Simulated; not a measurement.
Input

```
crystal:
  lattice:
    - [-3.8911418854, 3.8911418854, -3.8911418854]
    - [7.7822837707, 3.8911418854, 0.0]
    - [0.0, -7.7822837707, -3.8911418854]
  atoms:
    - { symbol: Sr, position: [0.8571428571, 0.4285714286, 0.1428571429] }
    - { symbol: Sr, position: [0.1428571429, 0.5714285714, 0.8571428571] }
    - { symbol: Sr, position: [0.5714285714, 0.2857142857, 0.4285714286] }
    - { symbol: Sr, position: [0.4285714286, 0.7142857143, 0.5714285714] }
    - { symbol: Sr, position: [0.7142857143, 0.8571428571, 0.2857142857] }
    - { symbol: Sr, position: [0.0, 0.0, 0.0] }
    - { symbol: Sr, position: [0.2857142857, 0.1428571429, 0.7142857143] }
    - { symbol: Zr, position: [0.0714285714, 0.2857142857, 0.4285714286] }
    - { symbol: Ti, position: [0.3571428571, 0.4285714286, 0.1428571429] }
    - { symbol: Ti, position: [0.7857142857, 0.1428571429, 0.7142857143] }
    - { symbol: Ti, position: [0.6428571429, 0.5714285714, 0.8571428571] }
    - { symbol: Ti, position: [0.9285714286, 0.7142857143, 0.5714285714] }
    - { symbol: Ti, position: [0.2142857143, 0.8571428571, 0.2857142857] }
    - { symbol: Ti, position: [0.5, 0.0, 0.0] }
    - { symbol: O, position: [0.2142857143, 0.3571428571, 0.2857142857] }
    - { symbol: O, position: [0.5, 0.5, 0.0] }
    - { symbol: O, position: [0.9285714286, 0.2142857143, 0.5714285714] }
    - { symbol: O, position: [0.7857142857, 0.6428571429, 0.7142857143] }
    - { symbol: O, position: [0.0714285714, 0.7857142857, 0.4285714286] }
    - { symbol: O, position: [0.3571428571, 0.9285714286, 0.1428571429] }
    - { symbol: O, position: [0.6428571429, 0.0714285714, 0.8571428571] }
    - { symbol: O, position: [0.3571428571, 0.4285714286, 0.6428571429] }
    - { symbol: O, position: [0.6428571429, 0.5714285714, 0.3571428571] }
    - { symbol: O, position: [0.0714285714, 0.2857142857, 0.9285714286] }
    - { symbol: O, position: [0.9285714286, 0.7142857143, 0.0714285714] }
    - { symbol: O, position: [0.2142857143, 0.8571428571, 0.7857142857] }
    - { symbol: O, position: [0.5, 0.0, 0.5] }
    - { symbol: O, position: [0.7857142857, 0.1428571429, 0.2142857143] }
    - { symbol: O, position: [0.1428571429, 0.0714285714, 0.3571428571] }
    - { symbol: O, position: [0.4285714286, 0.2142857143, 0.0714285714] }
    - { symbol: O, position: [0.8571428571, 0.9285714286, 0.6428571429] }
    - { symbol: O, position: [0.7142857143, 0.3571428571, 0.7857142857] }
    - { symbol: O, position: [0.0, 0.5, 0.5] }
    - { symbol: O, position: [0.2857142857, 0.6428571429, 0.2142857143] }
    - { symbol: O, position: [0.5714285714, 0.7857142857, 0.9285714286] }
  host:
    lattice:
      - [3.8911418854, 0.0, 0.0]
      - [0.0, 3.8911418854, 0.0]
      - [0.0, 0.0, 3.8911418854]
    atoms:
      - { symbol: Sr, position: [0.0, 0.0, 0.0] }
      - { symbol: Ti, position: [0.5, 0.5, 0.5] }
      - { symbol: O, position: [0.5, 0.0, 0.5] }
      - { symbol: O, position: [0.5, 0.5, 0.0] }
      - { symbol: O, position: [0.0, 0.5, 0.5] }
basis:
  ecutwfc: 420
  xc_grid: 2
kpoints:
  mp_grid: { grid: [3, 3, 3], shift: [0.0, 0.0, 0.0] }
hamiltonian:
  xc: pbesol
scf:
  occupations: { method: gaussian, width: 0.02 }
output:
  forces: true
  stress: false
  eigenvalues: true
  charged_corrections: { defect_position: [0.07142857, 0.28571429, 0.42857143] }
  write_density: true
  write_potential: true
  elf: true
  volumetric_format: npy
relax:
  adjacent_minimum: "off"
  f_tol: 0.03
  max_steps: 40
```

Command:

```sh
dft run input.yaml --threads 8 --pin off --max-ram 16384MiB --backend cpu --events-out ev --progress --plain --runs-dir out
```

The fields are those of the run's last geometry, not of the input's.

Computed without spin polarisation.

All numbers below come from DFT PBEsol, scalar-relativistic, plane waves, PAW.

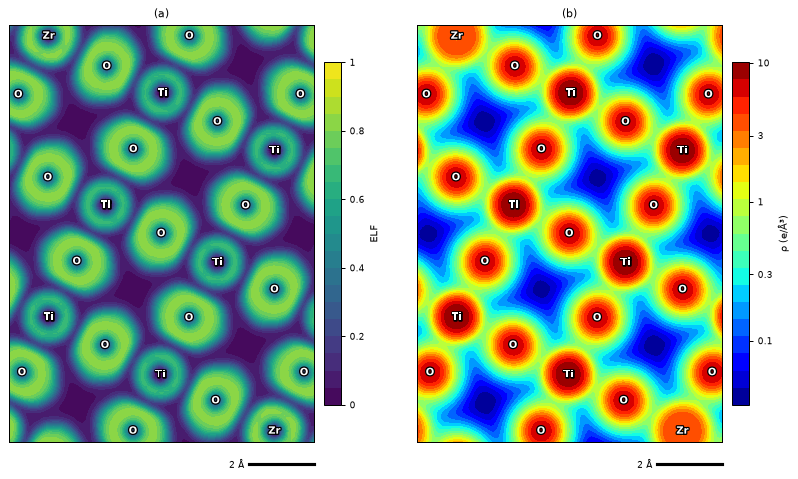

Sr$_{7}$ZrTi$_{6}$O$_{21}$ (cell with a defect). (a) ELF; (b) valence charge density (pseudo) on the (101) plane of the calculation cell.

The density is the valence pseudo-density of a PAW calculation; it isn't the true density close to the nuclei.

**Read the bonding off the picture.**

The plane passes through Zr, Ti and O nuclei. Ti–O (1.90 Å): the density is about 0.81 e/Å³ at the midpoint; the ELF peaks at about 0.85 in the valence shell of O, 0.6 Å from its nucleus, and is about 0.25 at the midpoint (no shared electron pair shows on this line). Zr–O (2.03 Å): ρ is about 0.79 e/Å³ halfway; the ELF peaks at about 0.80 in the valence shell of O, 0.6 Å from its nucleus, and drops to about 0.20 between the two atoms: no shared electron pair shows on this line. Ti–O (1.96 Å): the density is about 0.7 e/Å³ at the midpoint; the ELF peaks at about 0.85 in the valence shell of O, 0.6 Å from its nucleus, and is about 0.20 at the midpoint (no shared electron pair shows on this line). Between the atoms the lowest density in this plane is 0.03 e/Å³. The features right at Zr and Ti lie inside the PAW spheres, where the map follows smoothed inner orbitals and isn't to be read closely.

Time and hardware: a run of the PBEsol relaxation behind this (35 atoms in its input) needed 39 s on 8 threads of Arm Neoverse V2, with a peak memory of 2.2 GiB. The machine was shared, and the program was a development build.
